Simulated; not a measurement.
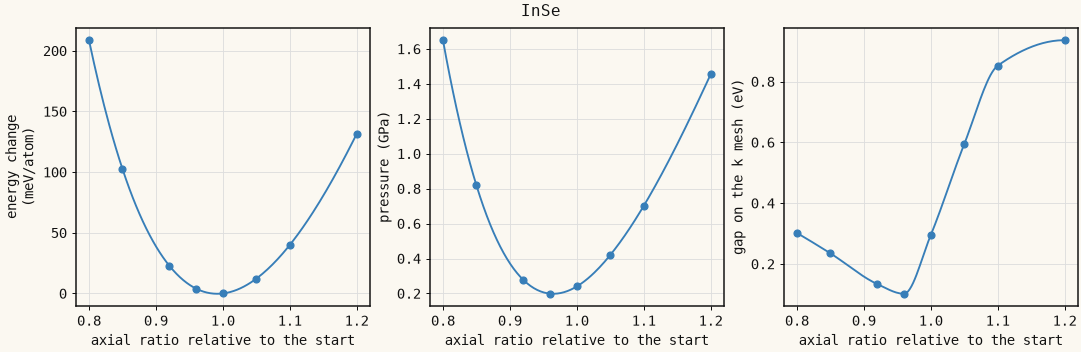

The picture above shows the energy change, pressure and gap on the k mesh against relative axial ratio for InSe, space group R3m (No. 160).

Starting cell:
```yaml
crystal:
  lattice:
    - [2.00000, 1.15470, 8.31667]
    - [-2.00000, 1.15470, 8.31667]
    - [0.00000, -2.30940, 8.31667]
  atoms:
    - { symbol: In, position: [0.00000, 0.00000, 0.00000] }
    - { symbol: In, position: [0.11220, 0.11220, 0.11220] }
    - { symbol: Se, position: [0.61550, 0.61550, 0.61550] }
    - { symbol: Se, position: [0.83000, 0.83000, 0.83000] }
```

Calculation: deformation of a crystal at fixed volume, lengths along the axis scaled against those across it, fractional coordinates fixed, by plane-wave density functional theory with PAW datasets, free energies less that of the undisturbed cell, pressure positive in compression; scalar-relativistic. Level: PBEsol, no spin polarisation.

| setting | value |
| --- | --- |
| wave cutoff | 420 eV |
| k mesh | 12×12×12 |
| occupations | Gaussian |
| smearing width | 0.03 eV |
| k shift | (0, 0, 0) (mesh steps) |
| start | as given |
| path | axial |
| axis direction | (0, 0, 1) (Cartesian unit vector) |

**Where does the curve of the energy change have its lowest point?**

The lowest computed point is at relative axial ratio 1.00 (0 meV/atom).

**What does the pressure do across the range?**

It goes from 1.650 GPa at relative axial ratio 0.80 to 1.454 GPa at 1.20, not monotonically, with a low of 0.199 GPa at 0.96.

Limits of the calculation: reference crystal is not relaxed; the atomic fractions, and in a volume scan the shape, are frozen while scaling, which makes layered, chain and framework solids too stiff.

The computed values:

| axial ratio relative to the start | energy change (meV/atom) | pressure (GPa) | gap on the k mesh (eV) |
| --- | --- | --- | --- |
| 0.80 | 209 | 1.650 | 0.302 |
| 0.85 | 103 | 0.819 | 0.235 |
| 0.92 | 23 | 0.278 | 0.134 |
| 0.96 | 4 | 0.199 | 0.102 |
| 1.00 | 0 | 0.240 | 0.295 |
| 1.05 | 12 | 0.420 | 0.594 |
| 1.10 | 40 | 0.701 | 0.852 |
| 1.20 | 131 | 1.454 | 0.936 |

Cost: 7 of the runs behind this (PBEsol single point; inputs of 4 atoms) took 27 to 33 s of wall time each (median 31 s), on one thread of Intel Xeon 6975P-C (Granite Rapids). Launch command: `dft run input.yaml --threads 1 --pin off --max-ram 2560MiB --backend cpu --events-out ev --progress --plain --runs-dir out`. The hosts were shared with other jobs. The program was a development build.
